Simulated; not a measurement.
MgS

```
CELL_PARAMETERS angstrom
2.53661 -2.53661 0.00000
2.53661 2.53661 0.00000
0.00000 0.00000 5.20330
ATOMIC_POSITIONS crystal
Mg 0.00000 0.00000 0.00000
Mg 0.50000 0.50000 0.50000
S 0.50000 0.50000 0.00000
S 0.00000 0.00000 0.50000
```

Space group I4/mmm; changed on purpose from its base cell (strain -0.025 along x and y, +0.000 along z, atoms carried along); computed pressure about 3 GPa in this cell.

All numbers below come from an electronic-structure code, DFT PBEsol, scalar-relativistic, plane waves, PAW.

Core electrons are frozen (PAW), and the valence fields are smoothed inside the atomic spheres.

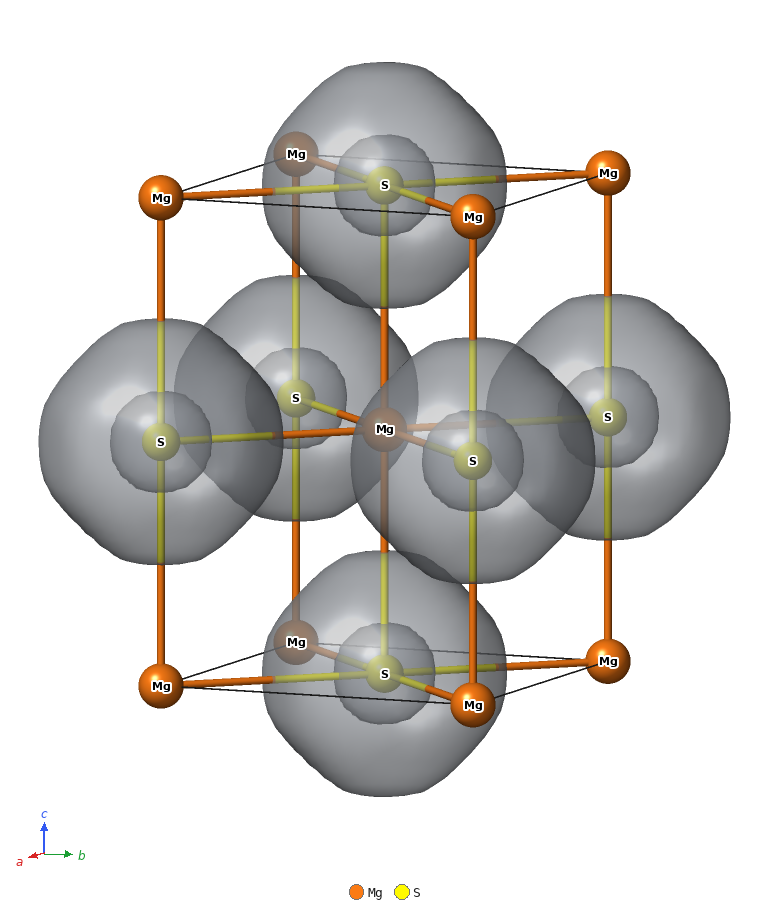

Figure 1. Isosurface of the electron localisation function at 0.7 (grey), seen slightly off an axis. Only the valence region is drawn (cores and ρ < 0.01 e/Å³ removed). Sticks mark near contacts.

### Identify the bonds, lone pairs and shells in this picture.

The surface consists of two regions wrapped around S (the valence shell of each), counted in one cell of 4 atoms. Any copies at cell faces, edges or corners count once.


Mg–S (2.54 Å): the ELF peaks at about 0.90 in the valence shell of S, 0.9 Å from its nucleus, and falls to about 0.05 next to Mg (a closed-shell, largely ionic contact). Mg–S (2.60 Å): the ELF peaks at about 0.85 in the valence shell of S, 0.9 Å from its nucleus, and falls to about 0.05 next to Mg: an ionic contact with no shared pair.

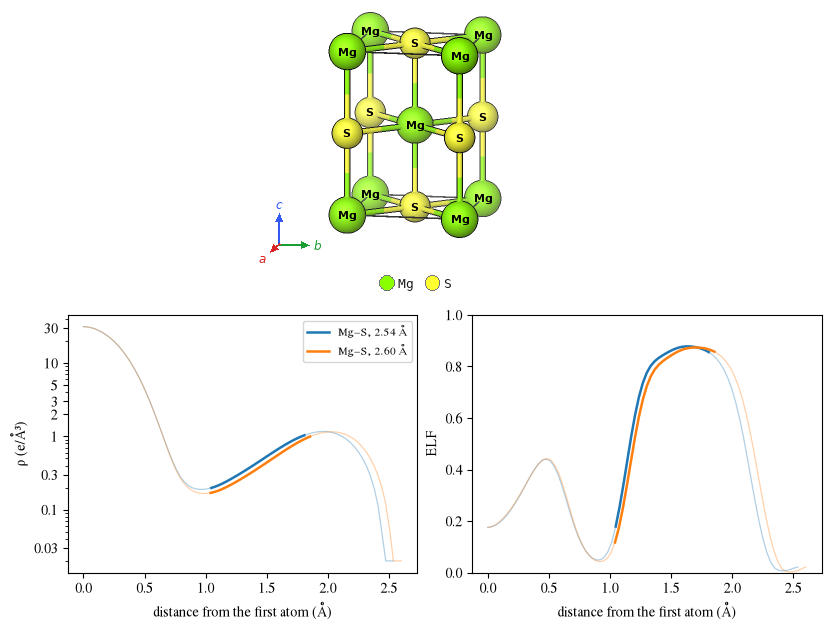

Figure 2. Valence charge density (pseudo) and electron localisation function along straight lines between neighbouring atoms. Thin, pale parts lie inside the atomic spheres. The structure is drawn too.

### What can be read from the curves?

Mg–S (2.54 Å): ρ is about 0.3 e/Å³ halfway; the ELF peaks at about 0.90 in the valence shell of S, 0.9 Å from its nucleus, and falls to about 0.05 next to Mg; a largely ionic contact.
Mg–S (2.60 Å): ρ at the midpoint is about 0.27 e/Å³; the ELF peaks at about 0.85 in the valence shell of S, 0.9 Å from its nucleus, and falls to about 0.05 next to Mg: a largely ionic contact.

### Does the calculation give a band gap?

It is gapped, with a Kohn–Sham gap of 2.7 eV on the k-point mesh (the band edges may lie off the mesh, which would make the gap smaller).

Timing: the PBEsol single point behind this (2 atoms in its input) took 3 s (wall time) on one thread of Arm Neoverse N1, with a peak memory of 0.28 GiB. Command: `dft run input.yaml --threads 1 --pin off --max-ram 2560MiB --backend cpu --events-out ev --progress --plain --runs-dir out`. The host was shared, and the program was a development build.
